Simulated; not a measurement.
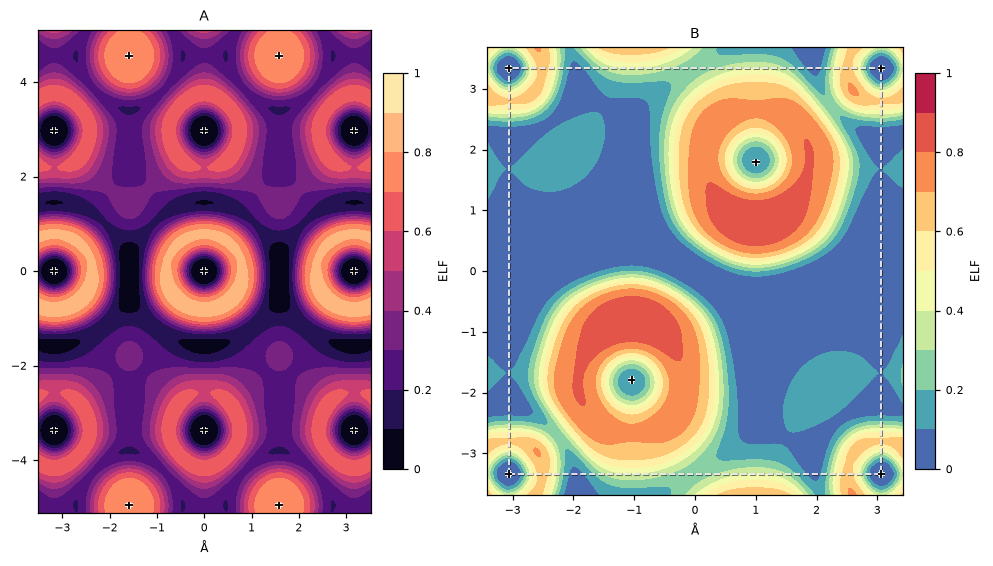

The electron localisation function of 2 systems, each on a plane through atoms (crosses mark nuclei in the plane).

All numbers below come from DFT PBE, spin-orbit coupling, plane waves, PAW.

System 1: TiSe$_{2}$, the (010) plane of the conventional cell. Space group Cm; started from the CdI2 prototype; changed on purpose from its base cell (atom 1 (Ti) moved 0.02 A along y).

System 2: LaB$_{2}$Rh$_{3}$, the (010) plane of the conventional cell. Space group Amm2; started from the LaB2Rh3 prototype; changed on purpose from its base cell (atom 1 (La) moved 0.2 A along y); not relaxed (largest force 1.2 eV/Å).

```yaml
crystal:
  lattice:
    - [0.00000, 0.00000, 3.17234]
    - [5.49185, 0.00000, 0.00000]
    - [0.00000, 9.51217, 0.00000]
  atoms:
    - { symbol: La, position: [0.00000, 0.00000, 0.02103] }
    - { symbol: La, position: [0.00000, 0.50000, 0.52103] }
    - { symbol: B, position: [0.00000, 0.00000, 0.33333] }
    - { symbol: B, position: [0.00000, 0.50000, 0.83333] }
    - { symbol: B, position: [0.00000, 0.50000, 0.16667] }
    - { symbol: B, position: [0.00000, 0.00000, 0.66667] }
    - { symbol: Rh, position: [0.50000, 0.50000, 0.00000] }
    - { symbol: Rh, position: [0.50000, 0.00000, 0.50000] }
    - { symbol: Rh, position: [0.50000, 0.25000, 0.25000] }
    - { symbol: Rh, position: [0.50000, 0.75000, 0.75000] }
    - { symbol: Rh, position: [0.50000, 0.75000, 0.25000] }
    - { symbol: Rh, position: [0.50000, 0.25000, 0.75000] }
```

Which map belongs to which system?

Answer. Panel A is system 2, LaB$_{2}$Rh$_{3}$: the plane holds La, B and Rh. B–Rh (2.24 Å): the ELF peaks at about 0.70 in the valence shell of B, 0.7 Å from its nucleus, and is about 0.30 at the midpoint. Panel B is system 1, TiSe$_{2}$: the plane holds Ti and Se. Ti–Se (2.55 Å): the ELF is about 0.55 at the midpoint.

Cost: of two timed runs behind this (PBE single point with spin-orbit coupling; inputs of 3 to 6 atoms), the shorter needed 43 s of wall time and the longer 2 min, on 4 threads of AMD EPYC 7R43 (Zen 3) or Intel Xeon Platinum 8488C (Sapphire Rapids). Launch command: `dft run input.yaml --threads 4 --pin off --max-ram 7168MiB --backend cpu --events-out ev --progress --plain --runs-dir out`. The hosts were shared, so the times are rough. The program was a development build.
